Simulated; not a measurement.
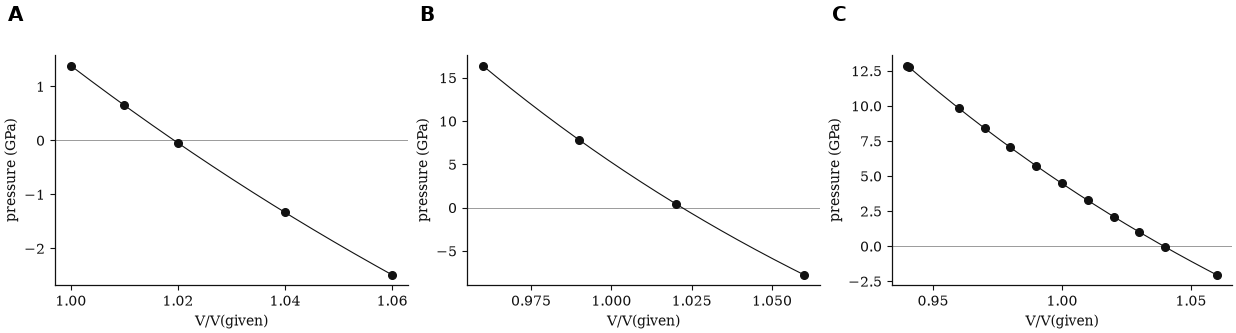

Each panel shows the pressure against V/V(given) for one of these solids: Ti, Fm-3m (No. 225), 16.7 Å³/atom; ZnS, F-43m (No. 216), 19.8 Å³/atom; ZrO₂, P4_2/nmc (No. 137), 11.2 Å³/atom.

Method: periodic Kohn-Sham DFT of a crystal at fixed atoms, scaled to the stated factor times the given cell; pressure positive in compression. Level: PBE.

Question: Match the panels to the solids.

Answer: A is ZnS (pressure from −2.490 GPa to 1.384 GPa); B is ZrO₂ (pressure from −7.8 GPa to 16.4 GPa); C is Ti (pressure from −2.0 GPa to 12.9 GPa).

For ZrO₂, limits of the calculation: the atomic fractions, and in a volume scan the shape, are frozen while scaling, which makes layered, chain and framework solids too stiff.

Cost: 21 timed runs behind this took 1.3 to 13 s of wall time each (median 1.9 s), on 1 to 2 threads of various Arm Neoverse and Intel Xeon processors. The hosts were shared, so the times are rough. The program was a development build.
